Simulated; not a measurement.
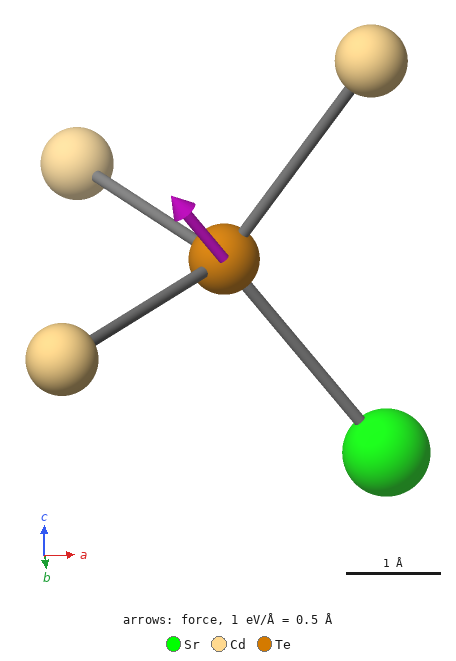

Starting geometry of a defect cell of composition SrCd15Te16 with the computed forces as purple arrows. Style: ball-and-stick. Shown: the atoms within 4.2 Å of the atom that moves most (axes of the conventional cell (2 times the calculation's cell) (origin shifted)), from a free direction. Lengths and directions refer to the drawn axes.

Level of theory: DFT PBE, scalar-relativistic, plane waves, PAW. Set-up: plane-wave cutoff 420 eV; k-point mesh 2 × 2 × 2; occupations gaussian; smearing width 0.02 eV; mesh shifted by (0.5, 0.5, 0.5); no spin polarisation; atoms relaxed in a fixed cell; force threshold 0.03 eV/Å; at most 40 steps.

Question: Is this structure relaxed? If not, where do the atoms go?

Answer: It isn't relaxed: the largest force vector, on Te atoms, is 1.88 eV/Å. The atoms end up moving mostly along the starting forces (cosine between the two patterns 0.89). After 3 geometry steps the energy has fallen by 0.978 eV per cell of the calculation. Largest force component: 1.1 eV/Å at the start, 0.0099 eV/Å at the end. The largest moves, 0.29 Å, are those of Te atoms. By element the largest moves are Te 0.29 Å, Cd 0.08 Å. Sr stays in place. The cell stays as it was. Near-neighbour distances that change, for instance: Sr–Te 2.867 → 3.152 Å, Cd–Te 2.867 → 2.842 Å. Among the angles between lasting bonds that change: Sr–Te–Cd 109.5° → 105.0°, Cd–Te–Cd 109.5° → 113.6°. Cost: 81 s on 8 threads of Arm Neoverse V2, with other jobs on the host, peak memory 3.8 GiB.
